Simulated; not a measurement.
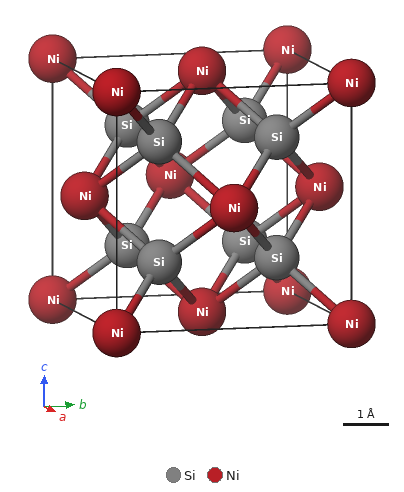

**Figure 1.** The input geometry (ball-and-stick view of the cell 4 times as large as that of the calculation, set on its symmetry axes, seen at an oblique angle).

# Band-structure calculation of NiSi₂

- system: NiSi₂ (3 atoms in the cell)
- method: DFT LDA, scalar-relativistic, plane waves, PAW, no spin polarisation

The structure derives from an entry of the Crystallography Open Database.

The program's output
```
scf.n_extra_bands = 7 over 13 filled bands (N_el = 26.0): the run solves 20 bands
Engine: dft, x86_64-unknown-linux-gnu
Pseudopotentials: kind: paw
Pseudopotential: Si, paw, valence charge 4, recommended cutoff 420 eV (normal), Si.paw
Pseudopotential: Ni, paw, valence charge 18, recommended cutoff 420 eV (normal), Ni.paw
Functional definition: SPW92
  exchange = slater_x
  correlation = pw_c
Crystal: 3 atoms, lattice volume = 40.400 Å³
Basis set: ecut = 420 eV, 749 PW (Γ)
Bands: 20, of which v1, the nominal top of the filled ones, is band 13 counted from 1 (12 counted from 0)
Symmetry: 48 space group operations
Space group: Fm-3m (ITA 225), of the structure as read, at distance tolerance 3.4e-5 Å
k-points: 104 of 2744
Non-local potential: Si, projectors of the file, l = 0: 2, l = 1: 2, l = 2: 2
Non-local potential: Ni, projectors of the file, l = 0: 3, l = 1: 2, l = 2: 3, l = 3: 1
PAW form: soft (Blöchl's): semilocal exchange-correlation on the pseudo side does not see the compensation charge
PAW frozen core: Si, regenerated for the run's functional, and the local potential with it (the file was generated under x = pbe(κ = 0.804, μ = 0.2195149727645171), c = pbe(β = 0.06672455060314922))
PAW frozen core: Ni, regenerated for the run's functional, and the local potential with it (the file was generated under x = pbe(κ = 0.804, μ = 0.2195149727645171), c = pbe(β = 0.06672455060314922))
PAW one-centre angular grid: Si, 110 points (default); XC on 64 Gauss nodes
PAW one-centre angular grid: Ni, 590 points (default); XC on 64 Gauss nodes
Initial density: superposition of atomic densities (neutral atoms: chi_scale 0, normalization atom), corrected by the library's trained network
Initial wavefunctions: pseudopotential atomic-orbital guess
Functional: x = slater, c = lda
SCF iter   1: F=—  HF=-6992.035557 eV  |F-HF|=—  |Δ(HF+E_count)|=         —  Δρ=1.51e-2  dr2=4.54e-2  ethr=1.77e-3  ⟨swp⟩=5.1  Hψ=10339  notcnv=0  defer=3
preconditioner: auto → Kerker (q_TF=auto, 2.535 Å⁻¹)  [metal: Δε(μ)=0.089 eV  Ē_g=10.021 eV  σ=0.100 eV  W_gap=0.45  n_scr=14 (ndim 8)  ℏωp=24.8 eV  f_vac=0.000  D(μ)=0.88/eV (n_scr^D=0)]
SCF iter   2: F=—  HF=-6992.028962 eV  |F-HF|=—  |Δ(HF+E_count)|=   6.59e-3  Δρ=4.17e-3  dr2=3.88e-3  ethr=1.75e-4  ⟨swp⟩=2.3  Hψ=3499  notcnv=0  defer=61
preconditioner: auto → none  [insulator: Δε(μ)=0.106 eV  Ē_g=10.044 eV  σ=0.100 eV  W_gap=0.52  n_scr=14 (ndim 8)  ℏωp=24.8 eV  f_vac=0.000  D(μ)=0.82/eV (n_scr^D=0)  ε∞_Penn≈7.1]
SCF iter   3: F=—  HF=-6992.027922 eV  |F-HF|=—  |Δ(HF+E_count)|=   1.04e-3  Δρ=8.44e-4  dr2=1.83e-4  ethr=1.49e-5  ⟨swp⟩=2.0  Hψ=2811  notcnv=0  defer=61
SCF iter   4: F=—  HF=-6992.027853 eV  |F-HF|=—  |Δ(HF+E_count)|=   6.87e-5  Δρ=1.32e-4  dr2=5.48e-6  ethr=7.03e-7  ⟨swp⟩=2.3  Hψ=2735  notcnv=0  defer=61
SCF iter   5: F=—  HF=-6992.027847 eV  |F-HF|=—  |Δ(HF+E_count)|=   5.92e-6  Δρ=9.56e-6  dr2=1.39e-8  ethr=2.11e-8  ⟨swp⟩=2.3  Hψ=2552  notcnv=0  defer=61
SCF iter   6: F=-6992.027847 eV  HF=-6992.027847 eV  |F-HF|=7.64e-11  |Δ(HF+E_count)|=   8.44e-9  Δρ=6.03e-7  dr2=1.01e-10  ethr=5.35e-11  ⟨swp⟩=9.7  Hψ=13500  notcnv=0
SCF 1 converged in 6 iterations: F = -6992.027847 eV  dr2 = 1.01e-10
  greatest PAW one-centre occupation: 1.001 electrons in one spin orbital (limit 2), on the Ni atom at site 2 (counted from 0), in its partial waves of l = 1
```

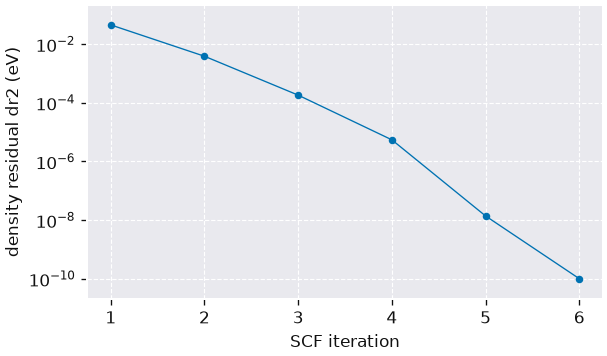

**Figure 2.** Convergence of the self-consistent field: density residual dr2 against the SCF iteration. The residual falls at every step.

```
NSCF: frozen V_eff on 86 k-points
NSCF: frozen V_eff on 286 k-points
SCF converged after 6 iterations
Free energy (F): -6992.027847 eV
Harris-Foulkes:  -6992.027847 eV  (|F-HF|=7.64e-11)
Internal energy: -6992.023801 eV  (E = F + TS)
E sigma→0 (E₀):  -6992.025824 eV
Entropy (-TS):   -0.004046 eV (-1.349 meV/atom)
Fermi energy:    12.622631 eV
--- Per-component energies (eV) ---
  E_band       = -354.552296
  E_kinetic    = 370.364879
  E_local      = -4943.592960  (includes V_loc(G=0)·N_el)
  E_nonlocal   = 685.667723
  E_hartree    = 2133.968379
  E_xc         = -197.991161
  E_vxc        = -208.839596  (∫ρ·V_xc dr)
  E_paw        = -2532.159822  (= ΣΔE_a)
  E_vpaw       = -526.090103  (= ΣTr[D̂ρ^β])
  E_aug_tail   = 0.000488  (compensation charges beyond the density's cutoff)
  E_ewald      = -2508.884109
  E_core_change = 0.602782  (= ΣΔE_core)
  E_smearing   = -0.004046  (= −TS)
  E_closure    = -0.000000  (closes the sum)
  Σ components = -6992.027847   (vs F -6992.027847, Δ=0.00e0)
--- Forces (eV/Å), atoms counted from 1 ---
  atom   1  Si    -0.00000000    -0.00000000     0.00000000
  atom   2  Si     0.00000000    -0.00000000     0.00000000
  atom   3  Ni     0.00000000     0.00000000     0.00000000
  max |Σ_I F_I| component: 8.33e-17 eV/Å
--- Stress (GPa, compression-positive) ---
       -7.838088       0.000000       0.000000
        0.000000      -7.838088       0.000000
        0.000000       0.000000      -7.838088
  P = ⅓ Tr σ = -7.8381 GPa (-78.381 kbar)
--- Band table (eV; the first three rows and the last of 104) ---
  k-point 0: bands = ["-91.0851", "-51.9150", "-51.9150", "-51.9150", "-0.9947", "7.5409", "7.5409", "7.5409", "9.2283", "9.2283", "12.0452", "14.3213", "14.3213", "14.3213", "14.9240", "14.9240", "14.9240", "17.2572", "17.2572", "17.2572"]
  k-point 1: bands = ["-91.0851", "-51.9150", "-51.9150", "-51.9150", "-0.9204", "7.3804", "7.5647", "7.5647", "9.2140", "9.2140", "12.0157", "13.4532", "13.9285", "13.9285", "15.3147", "15.3147", "15.8859", "16.9968", "16.9968", "17.1254"]
  k-point 2: bands = ["-91.0851", "-51.9151", "-51.9150", "-51.9150", "-0.6982", "6.9299", "7.6319", "7.6319", "9.1801", "9.1801", "11.4959", "13.0821", "13.3677", "13.3677", "15.5773", "15.5773", "16.5444", "16.9112", "16.9112", "17.2150"]
  k-point 103: bands = ["-91.0851", "-51.9156", "-51.9155", "-51.9153", "3.5958", "4.0884", "5.5435", "6.2716", "8.9156", "9.0305", "9.0994", "9.5461", "10.2548", "14.1158", "15.5226", "16.6680", "18.5011", "20.7455", "21.6930", "23.7656"]
--- Löwdin populations: 3 sites ---
  site symbol       q [e]
     0     Si      4.0741
     1     Si      4.0741
     2     Ni     17.4995
  spilling = 0.013552 (of n_electrons = 26.000000)
--- Bader charges: 3 sites ---
  site symbol  charge [e]  shift [e]
     0     Si      0.4443     0.0039
     1     Si      0.4443     0.0039
     2     Ni     -0.8886     0.0078
  estimated error of the sums over rays = 9.7e-4 e
```

File bader_charges.tsv
```
# site	symbol	x_ang	y_ang	z_ang	partial_charge_e	electrons	volume_ang3	relative_density_drop	shared_charge_e	partial_wave_shift_e
# quadrature_error_electrons = 9.7e-4
0	Si	1.3617	1.3617	1.3617	0.44430	13.55570	13.47	-	0.44430	0.00388
1	Si	4.0851	4.0851	4.0851	0.44430	13.55570	13.47	-	0.44430	0.00388
2	Ni	0.0000	0.0000	0.0000	-0.88861	28.88861	13.45	-	-0.88861	0.00776
```

File populations.tsv
```
# site	symbol	l	j	q
# orbitals = lowdin
# n_electrons = 26.000000
# spilling = 0.013552
0	Si	0_3S	-	1.325477
0	Si	1_3P	-	2.748588
1	Si	0_3S	-	1.325477
1	Si	1_3P	-	2.748588
2	Ni	0_3S	-	1.984981
2	Ni	0_4S	-	0.586511
2	Ni	1_3P	-	5.994998
2	Ni	2_3D	-	8.933031
```

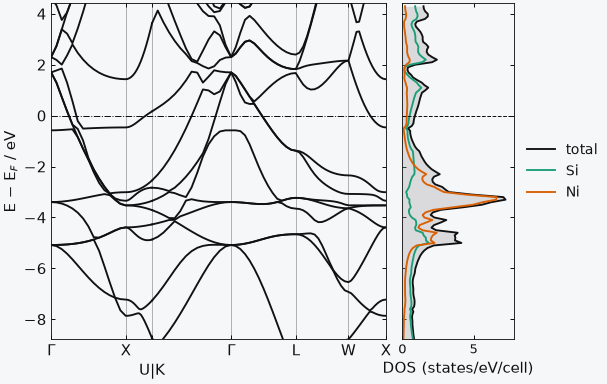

**Figure 3.** Band structure along Γ–X–U|K–Γ–L–W–X and density of states (projected on Löwdin-orthogonalised atomic shells), with energies from the Fermi level. Bands cross the Fermi level: a metal at this level of theory.

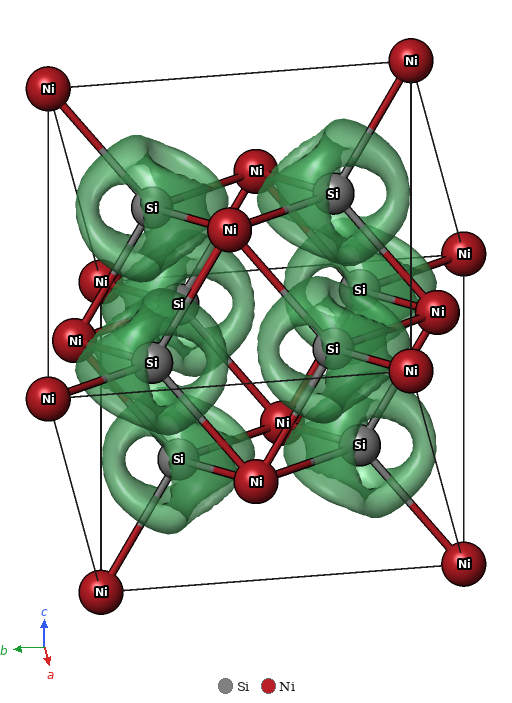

**Figure 4.** Isosurface of the electron localisation function at 0.65 (green), seen at an oblique angle. Core shells and regions of very low density are left out. Sticks mark near contacts. The outline is the cell set on symmetry axes. Profiles from the grid: Si–Ni (2.36 Å): the ELF is about 0.50 at the midpoint. In a PAW calculation such maps are meaningful between the atoms, not at the nuclei.

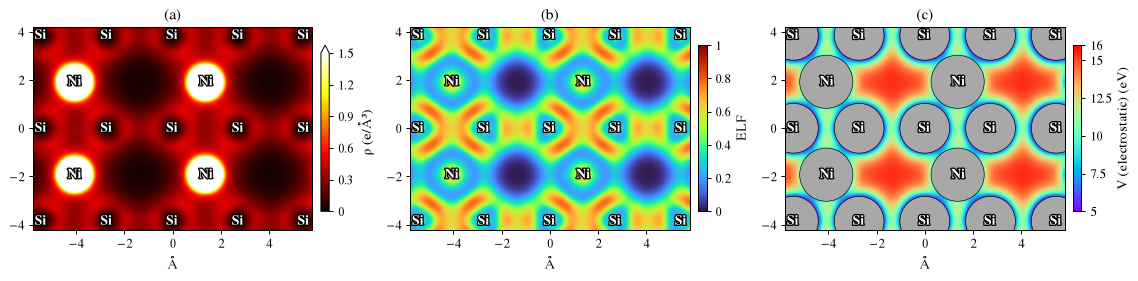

**Figure 5.** (a) valence electron density; (b) ELF; (c) electrostatic potential (local pseudopotential plus Hartree) felt by an electron on the (110) plane of the conventional cell. Grey discs, where drawn, cover atomic cores. The section cuts through Si and Ni sites. Si–Ni (2.36 Å): the density is about 0.46 e/Å³ at the midpoint; the ELF is about 0.50 at the midpoint. Away from the nuclei the density in this plane falls to 0.03 e/Å³ at its lowest. The strong features right at Ni lie inside the PAW spheres (semicore, d or f shells) and say nothing about bonding. Outside the cores the potential energy rises away from the atoms and is highest about 2.4 Å from the nearest atoms; outside the discs it spans about 10 eV, and its zero is arbitrary.

This output came from the following input.

Input
```yaml
crystal:
  lattice:
    - [0.0, 2.7234320738, 2.7234320738]
    - [2.7234320738, 0.0, 2.7234320738]
    - [2.7234320738, 2.7234320738, 0.0]
  atoms:
    - { symbol: Si, position: [0.25, 0.25, 0.25] }
    - { symbol: Si, position: [0.75, 0.75, 0.75] }
    - { symbol: Ni, position: [0.0, 0.0, 0.0] }
basis:
  ecutwfc: 420
kpoints:
  mp_grid: { grid: [14, 14, 14] }
  band_path:
    path:
      - [[0.0, 0.0, 0.0], [0.5, 0.0, 0.5], [0.625, 0.25, 0.625]]
      - [[0.375, 0.375, 0.75], [0.0, 0.0, 0.0], [0.5, 0.5, 0.5], [0.5, 0.25, 0.75], [0.5, 0.0, 0.5]]
    npoints: 14
hamiltonian:
  xc: lda
scf:
  occupations: { method: gaussian, width: 0.1 }
  n_extra_bands: 7
output:
  forces: true
  stress: true
  eigenvalues: true
  populations: true
  dos: { projected: true, de: 0.02, nscf_kmesh: { grid: [21, 21, 21] } }
  bader: true
  write_density: true
  write_potential: true
  elf: true
  volumetric_format: npy
```

Command:
```bash
dft run input.yaml --threads 1 --pin off --max-ram 2560MiB --backend cpu --events-out ev --progress --plain --runs-dir out
```

Key numbers

| quantity | value |
| --- | --- |
| outcome | converged |
| space group (tolerance 0.01 Å) | Fm-3m (225) |
| electrons treated | 26 |
| free energy | −6992.0278 eV |
| Fermi energy | 12.623 eV |
| gap on the k-point mesh | none (metallic) |
| pressure | −7.84 GPa |
| largest force (length of the vector) | under 0.001 eV/Å |
| hardware | 1 thread of Intel Xeon (Granite Rapids), 32 GiB of memory available, shared host |
| wall time | 25 s |
| peak memory | 0.44 GiB |

Remarks

The run has no spin polarisation, so a magnetic state may lie lower. The cell is under a tension of 7.8 GPa at this level, so it is not at its equilibrium volume.
